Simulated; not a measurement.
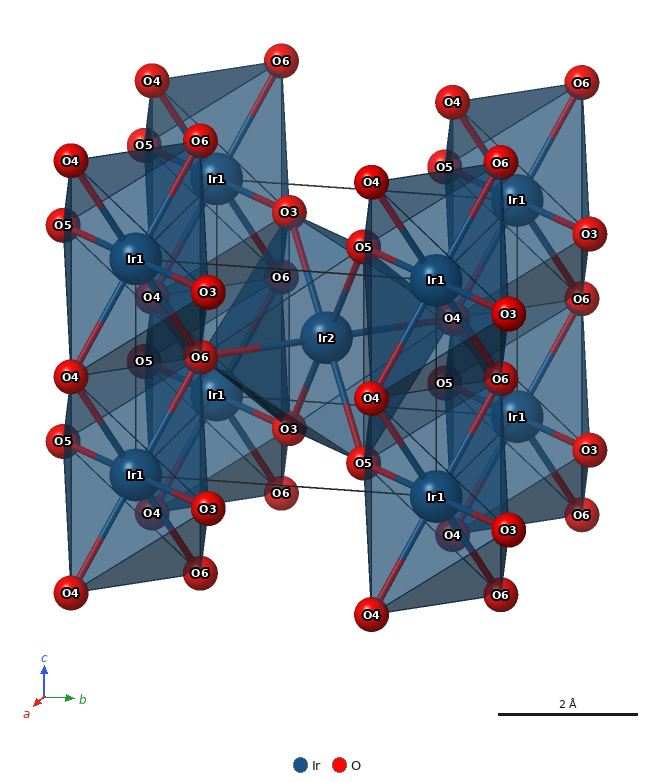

Fig. 1: The input geometry of run 1 (polyhedral view of the cell of the calculation, seen slightly off an axis; polyhedra are completed across the faces of the cell; atoms are numbered from 1 in the order of the input). An atom can appear more than once, as a periodic image.

# Two runs on IrO2

System: IrO2 (P4₂/mnm, 6 atoms in the cell).
Method of run 1: DFT PBE, scalar-relativistic, plane waves, PAW, PAW set soft_1, no spin polarisation.

The structure derives from an entry of the Crystallography Open Database. Text and figures count atoms from 1; the logs count them from 0 in places.

### The input, run 1
```yaml
crystal:
  lattice:
    - [4.4903943048, 0.0, 0.0]
    - [0.0, 4.4903943048, 0.0]
    - [0.0, 0.0, 3.2348800571]
  atoms:
    - { symbol: Ir, position: [0.0, 0.0, 0.0] }
    - { symbol: Ir, position: [0.5, 0.5, 0.5] }
    - { symbol: O, position: [0.3306222209, 0.3306222209, 0.0] }
    - { symbol: O, position: [0.1693777791, 0.8306222209, 0.5] }
    - { symbol: O, position: [0.6693777791, 0.6693777791, 0.0] }
    - { symbol: O, position: [0.8306222209, 0.1693777791, 0.5] }
basis:
  ecutwfc: 520.0
kpoints:
  mp_grid: { grid: [10, 10, 12] }
hamiltonian:
  xc: pbe
  pseudopotentials: { kind: paw, paw: { folder: soft_1 } }
scf:
  occupations: { method: gaussian, width: 0.15 }
output:
  forces: true
  stress: true
  eigenvalues: true
```

Launched with:
```bash
dft run input.yaml --threads 4 --pin off --max-ram 8192MiB --backend cpu --events-out ev --progress --plain --runs-dir out
```

Hardware: 4 threads of Arm Neoverse V2, 24 GiB of memory available, shared host.

### Output, shortened to warnings, some set-up lines, iterations and results (run 1)
```
Basis set: ecut = 520 eV, 1753 PW (Γ), exchange–correlation on 72×72×50 points (8 copies of the dense FFT grid, shifted against one another)
Symmetry: 16 space group operations
k-points: 147 of 1200
Initial density: superposition of atomic densities (chi_scale 0.1, normalization cell, long waves kept (reshape's long-wave potential 0.00 eV rms))
[...]
SCF iter   1: F=—  HF=-26137.546193 eV  |F-HF|=—  |Δ(HF+E_count)|=         —  Δρ=9.21e-2  dr2=2.11e0  ethr=3.10e-3  ⟨swp⟩=5.2  Hψ=19202  notcnv=0
SCF iter   2: F=—  HF=-26137.340492 eV  |F-HF|=—  |Δ(HF+E_count)|=   2.06e-1  Δρ=5.02e-2  dr2=6.47e-1  ethr=3.10e-3  ⟨swp⟩=2.0  Hψ=6976  notcnv=0  defer=98
SCF iter   3: F=—  HF=-26137.296235 eV  |F-HF|=—  |Δ(HF+E_count)|=   4.43e-2  Δρ=6.37e-3  dr2=2.32e-2  ethr=1.11e-3  ⟨swp⟩=2.8  Hψ=8978  notcnv=0  defer=123
SCF iter   4: F=—  HF=-26137.305841 eV  |F-HF|=—  |Δ(HF+E_count)|=   9.61e-3  Δρ=1.77e-3  dr2=3.01e-3  ethr=4.00e-5  ⟨swp⟩=2.3  Hψ=10272  notcnv=0  defer=145
SCF iter   5: F=—  HF=-26137.307120 eV  |F-HF|=—  |Δ(HF+E_count)|=   1.28e-3  Δρ=6.72e-4  dr2=2.73e-4  ethr=5.19e-6  ⟨swp⟩=2.2  Hψ=7617  notcnv=0  defer=145
SCF iter   6: F=—  HF=-26137.307294 eV  |F-HF|=—  |Δ(HF+E_count)|=   1.74e-4  Δρ=1.85e-4  dr2=2.59e-5  ethr=4.72e-7  ⟨swp⟩=2.0  Hψ=7573  notcnv=0  defer=145
SCF iter   7: F=—  HF=-26137.307383 eV  |F-HF|=—  |Δ(HF+E_count)|=   8.91e-5  Δρ=6.03e-5  dr2=2.19e-6  ethr=4.47e-8  ⟨swp⟩=2.1  Hψ=7772  notcnv=0  defer=145
SCF iter   8: F=-26137.307385 eV  HF=-26137.307385 eV  |F-HF|=7.28e-8  |Δ(HF+E_count)|=   2.10e-6  Δρ=1.31e-5  dr2=7.79e-8  ethr=1.72e-10  ⟨swp⟩=8.4  Hψ=24729  notcnv=0
SCF 1 converged in 8 iterations: F = -26137.307385 eV  dr2 = 7.79e-8
SCF converged after 8 iterations
Free energy (F): -26137.307385 eV
Harris-Foulkes:  -26137.307385 eV  (|F-HF|=7.28e-8)
Internal energy: -26137.274179 eV  (E = F + TS)
E sigma→0 (E₀):  -26137.290782 eV
Entropy (-TS):   -0.033206 eV (-5.534 meV/atom)
Fermi energy:    14.108128 eV
--- Per-component energies (eV) ---
  E_band       = -480.005358
  E_kinetic    = 1748.108050
  E_local      = -4627.989043  (includes V_loc(G=0)·N_el)
  E_nonlocal   = 592.376853
  E_hartree    = 1705.545738
  E_xc         = -741.136251
  E_vxc        = -871.330977  (∫ρ·V_xc dr)
  E_paw        = -19180.172125  (= ΣΔE_a)
  E_vpaw       = -732.259392  (= ΣTr[D̂ρ^β])
  E_aug_tail   = 0.001095  (compensation charges beyond the density's cutoff)
  E_ewald      = -5634.008496
  E_smearing   = -0.033206  (= −TS)
  E_closure    = 0.000000  (closes the sum)
  Σ components = -26137.307385   (vs F -26137.307385, Δ=0.00e0)
--- Forces (eV/Å), atoms counted from 1 ---
  atom   1  Ir     0.00000000    -0.00000000     0.00000000
  atom   2  Ir     0.00000000     0.00000000     0.00000000
  atom   3  O     -2.75775658    -2.75775658     0.00000000
  atom   4  O      2.75775658    -2.75775658     0.00000000
  atom   5  O      2.75775658     2.75775658     0.00000000
  atom   6  O     -2.75775658     2.75775658     0.00000000
  max |Σ_I F_I| component: 0.00e0 eV/Å
--- Stress (GPa, compression-positive) ---
        3.150536       0.000000       0.000000
        0.000000       3.150536       0.000000
        0.000000       0.000000      15.299305
  P = ⅓ Tr σ = 7.2001 GPa (72.001 kbar)
```

For run 2 the input was changed thus:
```diff
-    - [4.4903943048, 0.0, 0.0]
-    - [0.0, 4.4903943048, 0.0]
-    - [0.0, 0.0, 3.2348800571]
+    - [4.6103929451, 0.0, 0.0]
+    - [0.0, 4.6103929451, 0.0]
+    - [0.0, 0.0, 3.0686775443]
```

Predict how the results change.

With the same functional and potentials, run 2 lies 116.9 meV per atom higher. The pressure goes from 7.20 to 22.06 GPa. The largest force goes from 3.900 to 4.773 eV/Å. The SCF takes 9 iterations against 8. The plane waves at Γ go from 1753 to 1779.

### Output, shortened to warnings, some set-up lines, iterations and results (run 2)
```
Basis set: ecut = 520 eV, 1779 PW (Γ), exchange–correlation on 72×72×48 points (8 copies of the dense FFT grid, shifted against one another)
Symmetry: 16 space group operations
k-points: 147 of 1200
Initial density: superposition of atomic densities (chi_scale 0.1, normalization cell, long waves kept (reshape's long-wave potential 0.00 eV rms))
[...]
SCF iter   1: F=—  HF=-26136.902416 eV  |F-HF|=—  |Δ(HF+E_count)|=         —  Δρ=9.07e-2  dr2=2.18e0  ethr=3.10e-3  ⟨swp⟩=5.3  Hψ=19513  notcnv=0
SCF iter   2: F=—  HF=-26136.665094 eV  |F-HF|=—  |Δ(HF+E_count)|=   2.37e-1  Δρ=4.94e-2  dr2=7.04e-1  ethr=3.10e-3  ⟨swp⟩=2.0  Hψ=6985  notcnv=0  defer=115
SCF iter   3: F=—  HF=-26136.592853 eV  |F-HF|=—  |Δ(HF+E_count)|=   7.22e-2  Δρ=6.84e-3  dr2=3.19e-2  ethr=1.21e-3  ⟨swp⟩=2.5  Hψ=8574  notcnv=0  defer=137
SCF iter   4: F=—  HF=-26136.603988 eV  |F-HF|=—  |Δ(HF+E_count)|=   1.11e-2  Δρ=1.90e-3  dr2=3.74e-3  ethr=5.51e-5  ⟨swp⟩=2.4  Hψ=9771  notcnv=0  defer=137
SCF iter   5: F=—  HF=-26136.605834 eV  |F-HF|=—  |Δ(HF+E_count)|=   1.85e-3  Δρ=6.62e-4  dr2=2.69e-4  ethr=6.45e-6  ⟨swp⟩=2.0  Hψ=7854  notcnv=0  defer=137
SCF iter   6: F=—  HF=-26136.606038 eV  |F-HF|=—  |Δ(HF+E_count)|=   2.03e-4  Δρ=2.16e-4  dr2=3.38e-5  ethr=4.64e-7  ⟨swp⟩=2.0  Hψ=7568  notcnv=0  defer=137
SCF iter   7: F=—  HF=-26136.606135 eV  |F-HF|=—  |Δ(HF+E_count)|=   9.73e-5  Δρ=6.35e-5  dr2=2.67e-6  ethr=5.84e-8  ⟨swp⟩=2.0  Hψ=7628  notcnv=0  defer=137
SCF iter   8: F=—  HF=-26136.606139 eV  |F-HF|=—  |Δ(HF+E_count)|=   3.45e-6  Δρ=1.48e-5  dr2=1.01e-7  ethr=4.60e-9  ⟨swp⟩=2.0  Hψ=7943  notcnv=0  defer=137
SCF iter   9: F=-26136.606139 eV  HF=-26136.606139 eV  |F-HF|=2.32e-9  |Δ(HF+E_count)|=   1.35e-7  Δρ=3.01e-6  dr2=3.75e-9  ethr=1.72e-10  ⟨swp⟩=9.3  Hψ=19375  notcnv=0
SCF 1 converged in 9 iterations: F = -26136.606139 eV  dr2 = 3.75e-9
SCF converged after 9 iterations
Free energy (F): -26136.606139 eV
Harris-Foulkes:  -26136.606139 eV  (|F-HF|=2.32e-9)
Internal energy: -26136.571028 eV  (E = F + TS)
E sigma→0 (E₀):  -26136.588583 eV
Entropy (-TS):   -0.035111 eV (-5.852 meV/atom)
Fermi energy:    14.334098 eV
--- Per-component energies (eV) ---
  E_band       = -482.490796
  E_kinetic    = 1756.028293
  E_local      = -4785.311286  (includes V_loc(G=0)·N_el)
  E_nonlocal   = 594.430239
  E_hartree    = 1780.093037
  E_xc         = -742.723710
  E_vxc        = -873.444058  (∫ρ·V_xc dr)
  E_paw        = -19181.925965  (= ΣΔE_a)
  E_vpaw       = -734.382078  (= ΣTr[D̂ρ^β])
  E_aug_tail   = 0.001255  (compensation charges beyond the density's cutoff)
  E_ewald      = -5557.162891
  E_smearing   = -0.035111  (= −TS)
  E_closure    = 0.000000  (closes the sum)
  Σ components = -26136.606139   (vs F -26136.606139, Δ=0.00e0)
--- Forces (eV/Å), atoms counted from 1 ---
  atom   1  Ir     0.00000000    -0.00000000     0.00000000
  atom   2  Ir     0.00000000     0.00000000     0.00000000
  atom   3  O     -3.37483769    -3.37483769     0.00000000
  atom   4  O      3.37483769    -3.37483769     0.00000000
  atom   5  O      3.37483769     3.37483769     0.00000000
  atom   6  O     -3.37483769     3.37483769     0.00000000
  max |Σ_I F_I| component: 8.88e-16 eV/Å
--- Stress (GPa, compression-positive) ---
        4.575768       0.000000       0.000000
        0.000000       4.575768       0.000000
        0.000000       0.000000      57.019327
  P = ⅓ Tr σ = 22.0570 GPa (220.570 kbar)
```

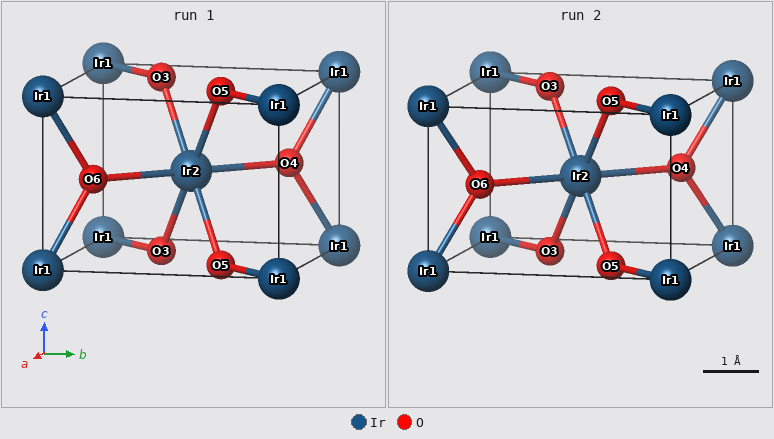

Fig. 2: The two input geometries at one scale (ball-and-stick view of the cell of the calculation, seen slightly off an axis). The atoms keep their places relative to the cell (all moves are under 0.005 Å). The drawn cell changes at constant volume: a = b 4.490 → 4.610 Å (+2.7 %), c 3.235 → 3.069 Å (−5.1 %). Among the contacts that change: Ir1–O3 2.100 → 2.156 Å, Ir1–O4 1.942 → 1.890 Å.

### The two runs side by side

```tsv
quantity	run 1	run 2
outcome	converged	converged
free energy per atom (eV)	−4356.2179	−4356.1010
energy per atom, smearing taken to zero (eV)	−4356.2151	−4356.0981
gap on the mesh (eV)	0.00	0.00
pressure (GPa)	7.20	22.06
largest force (eV/Å)	3.900	4.773
SCF iterations	8	9
irreducible k-points	147	147
plane waves at Γ	1753	1779
wall time (shared host)	5.4 s	5.2 s
```

For both runs: Spin–orbit coupling is left out, which matters for Ir.
